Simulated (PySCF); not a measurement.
**As: 7 runs along one coordinate**

System: As (R-3m, 2 atoms in the cell).
Method: Kohn-Sham DFT of a periodic cell in Gaussian orbitals, LDA, DZVP-MOLOPT-SR/GTH-PBE, no spin polarisation (PySCF 2.14.0).

The 7 runs differ only in the geometry, by an even scaling of the cell at fixed fractional positions. The structure derives from an entry of the Crystallography Open Database.

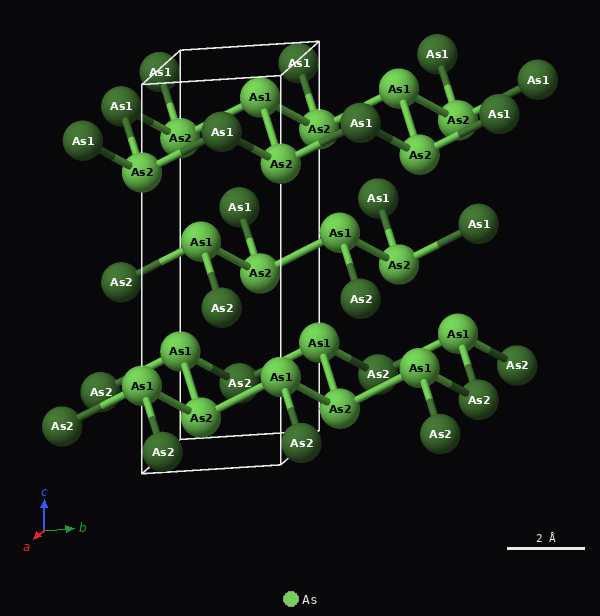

Figure 1. The structure of run 4 (ball-and-stick view of the cell 3 times as large as that of the calculation, set on its symmetry axes, repeated 1 × 2 × 1, seen slightly off an axis; neighbours outside the cell are drawn fainter; atoms are numbered from 1 in the order of the input).

### Input file of run 4
```python
import json
import numpy as np
from pyscf.pbc import gto, scf, dft, df
from pyscf.pbc.tools import pyscf_ase
from ase.io import read

atoms = read('As.xyz')
cell = pyscf_ase.cell_from_ase(atoms)
cell.basis = 'DZVP-MOLOPT-SR-GTH-q5'
cell.pseudo = 'GTH-PBE-q5'
cell.ke_cutoff = 50  # hartree
cell.exp_to_discard = 0.02
cell.precision = 1e-08
cell.max_memory = 5880  # MB
cell.verbose = 4
cell.build()

res = {}
kpts = cell.make_kpts([6, 6, 6])
mf = dft.KRKS(cell, kpts, xc='LDA_X,LDA_C_PW')
mf = mf.multigrid_numint()
mf = mf.smearing(sigma=0.00183747, method='fermi')  # hartree
mf.conv_tol = 1e-07
mf.max_cycle = 60

atoms.calc = pyscf_ase.PySCF(method=mf)
print('ASE energy = %.8f eV' % atoms.get_potential_energy())
mf = atoms.calc.method_scan
res.update(converged=bool(mf.converged), e_tot=mf.e_tot, nelec=cell.nelectron, nao=cell.nao, mesh=list(map(int, cell.mesh)), a=cell.lattice_vectors().tolist(), coords=cell.atom_coords().tolist(),
           mo_energy=[np.real(x).tolist() for x in mf.mo_energy], mo_occ=[np.real(x).tolist() for x in mf.mo_occ])
res.update(e_free=mf.e_free, e_zero=mf.e_zero)
res.update(kpts=cell.get_scaled_kpts(kpts).tolist())
res['parts'] = {k: float(np.real(v)) for k, v in mf.scf_summary.items() if np.isscalar(v)}
json.dump(res, open('results.json', 'w'))
if not mf.converged:
    raise SystemExit('SCF not converged')

print('levels (eV)')
for i, kp in enumerate(res['kpts'][:40]):
    print('k %7.4f %7.4f %7.4f  ' % tuple(kp), ' '.join('%.3f' % (x * 27.211386) for x in res['mo_energy'][i][:10]))

# Mulliken populations
dm, s = np.asarray(mf.make_rdm1()), np.asarray(mf.get_ovlp())
sites = cell.aoslice_by_atom()[:, 2:]
tot = np.einsum('kij,kji->i', dm, s).real / len(kpts)
res['mulliken'] = [cell.atom_charge(i) - tot[a0:a1].sum() for i, (a0, a1) in enumerate(sites)]
print('Mulliken charges', np.round(res['mulliken'], 5))
res['done'] = True
json.dump(res, open('results.json', 'w'))
```

### File As.xyz of run 4
```
2
Lattice="1.8807968987 1.0858785957 3.5140619945 -1.8807968987 1.0858785957 3.5140619945 0.0000000000 -2.1717571915 3.5140619945" Properties=species:S:1:pos:R:3 pbc="T T T"
As     0.0000000000      0.0000000000      2.3825340323
As     0.0000000000     -0.0000000001      8.1596519512
```

Command:
```bash
OMP_NUM_THREADS=4 python -u run.py > log
```

Run 2 has the same physical settings and fractional positions; its lattice vectors (Å) are:
```
   1.855378    1.071203    3.466569
  -1.855378    1.071203    3.466569
   0.000000   -2.142406    3.466569
```

### Results, with one run withheld

```csv
run,volume per atom (Å³),"free energy per atom, from the lowest run given (meV)"
1,20.239,47.10
2,20.669,?
3,21.100,13.29
4,21.530,4.33
5,21.961,0.05
6,22.392,0.00
7,22.822,3.77
```

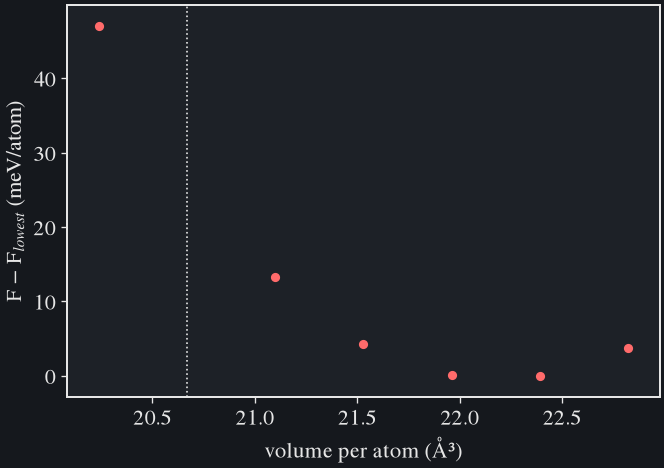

Figure 2. Free energy per atom of the runs given; the dotted line marks run 2.

Fit the runs given and predict run 2.

A cubic polynomial in V^(−2/3) (the Birch–Murnaghan form), fitted to the 6 runs given, misses them by at most 0.01 meV per atom. With x = V^(−2/3) − 0.12875 Å⁻², it reads F = 2.746 + 3109.1 x + 7.4791e+05 x² − 1.3115e+05 x³ (meV per atom). At run 2 it gives 27.38 meV per atom, and the run itself gives 27.40. The fit has its minimum at 22.181 Å³ per atom, where V d²F/dV² gives 77.1 GPa. Cell shape and fractional positions are held, so this is the stiffness under even scaling; the relaxed bulk modulus wasn't computed.

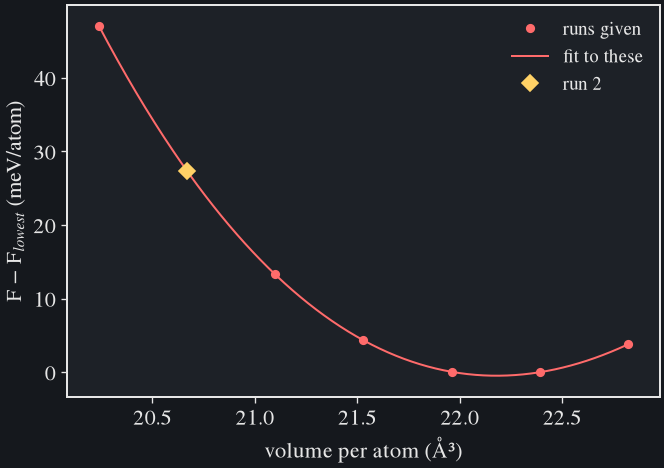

Figure 3. The fit and the withheld run.

### Output, shortened to warnings, some set-up lines, iterations and results (run 2)
```
[...]
cycle= 1 E= -12.5950530473353  delta_E= -0.018  |g|= 0.579  |ddm|= 35.2
cycle= 2 E= -12.5958183180083  delta_E= -0.000765  |g|= 0.398  |ddm|= 4.74
cycle= 3 E= -12.5964041794865  delta_E= -0.000586  |g|= 0.0406  |ddm|= 1.64
cycle= 4 E= -12.5964112535874  delta_E= -7.07e-06  |g|= 0.00081  |ddm|= 0.183
cycle= 5 E= -12.5964112483069  delta_E= 5.28e-09  |g|= 3.25e-05  |ddm|= 0.00403
    sigma = 0.00183747  Optimized mu = 0.306081310958  entropy = 0.0450702053296
nelec by numeric integration = 10.000000000000005
    Total E(T) = -12.5964112479521  Free energy = -12.5964940631022  E0 = -12.5964526555272
Extra cycle  E= -12.5964112479521  delta_E= 3.55e-10  |g|= 6.27e-06  |ddm|= 0.000235
converged SCF energy = -12.5964112479521
ASE energy = -342.76580893 eV
levels (eV)
k  0.0000  0.0000  0.0000   -7.229 2.663 5.740 6.151 6.151 9.813 11.247 11.247 15.504 15.504
k -0.0000 -0.0000  0.1667   -6.855 1.338 5.469 5.855 6.313 10.074 10.826 10.926 14.503 15.366
k -0.0000 -0.0000  0.3333   -5.722 -1.192 5.241 5.400 7.087 8.863 9.426 10.006 16.224 16.733
k  0.0000  0.0000  0.5000   -4.366 -3.114 5.217 5.307 7.850 7.926 8.464 9.581 18.013 18.853
k -0.0000 -0.0000  0.6667   -5.722 -1.192 5.241 5.400 7.087 8.863 9.426 10.006 16.224 16.733
k -0.0000 -0.0000  0.8333   -6.855 1.338 5.469 5.855 6.313 10.074 10.826 10.926 14.503 15.366
k -0.0000  0.1667  0.0000   -6.855 1.338 5.469 5.855 6.313 10.074 10.826 10.926 14.503 15.366
k  0.0000  0.1667  0.1667   -6.773 1.267 4.665 5.373 7.227 9.578 10.533 12.052 14.900 16.165
k -0.0000  0.1667  0.3333   -5.944 -0.352 4.011 4.590 6.530 10.220 11.128 11.539 13.839 17.465
k -0.0000  0.1667  0.5000   -4.494 -2.524 3.470 4.615 6.172 9.901 10.199 11.635 15.799 18.390
k -0.0000  0.1667  0.6667   -4.816 -2.146 3.364 5.524 6.406 8.988 9.431 12.071 15.866 17.523
k -0.0000  0.1667  0.8333   -6.177 -0.054 4.243 6.205 6.399 9.153 9.744 11.729 14.148 16.615
k -0.0000  0.3333  0.0000   -5.722 -1.192 5.241 5.400 7.087 8.863 9.426 10.006 16.224 16.733
k -0.0000  0.3333  0.1667   -5.944 -0.352 4.011 4.590 6.530 10.220 11.128 11.539 13.839 17.465
k  0.0000  0.3333  0.3333   -5.474 -0.476 2.912 4.296 4.816 9.935 12.847 13.344 15.445 18.134
k  0.0000  0.3333  0.5000   -4.437 -1.726 2.041 3.947 4.511 11.088 12.606 13.876 14.563 19.612
k -0.0000  0.3333  0.6667   -3.366 -3.178 1.853 4.792 4.853 10.952 11.020 14.493 15.136 16.631
k  0.0000  0.3333  0.8333   -4.816 -2.146 3.364 5.524 6.406 8.988 9.431 12.071 15.866 17.523
k  0.0000  0.5000  0.0000   -4.366 -3.114 5.217 5.307 7.850 7.926 8.464 9.581 18.013 18.853
k  0.0000  0.5000  0.1667   -4.494 -2.524 3.470 4.615 6.172 9.901 10.199 11.635 15.799 18.390
k  0.0000  0.5000  0.3333   -4.437 -1.726 2.041 3.947 4.511 11.088 12.606 13.876 14.563 19.612
k -0.0000  0.5000  0.5000   -4.295 -1.643 1.969 3.785 3.877 9.551 14.075 16.025 16.054 19.074
k  0.0000  0.5000  0.6667   -4.437 -1.726 2.041 3.947 4.511 11.088 12.606 13.876 14.563 19.612
k  0.0000  0.5000  0.8333   -4.494 -2.524 3.470 4.615 6.172 9.901 10.199 11.635 15.799 18.390
[...]
```

Cost: 7 timed runs behind this (inputs of 2 atoms) took 82 to 98 s of wall time each (median 88 s), on 4 threads of AMD EPYC (Zen 3). The hosts were shared, so the times are rough.
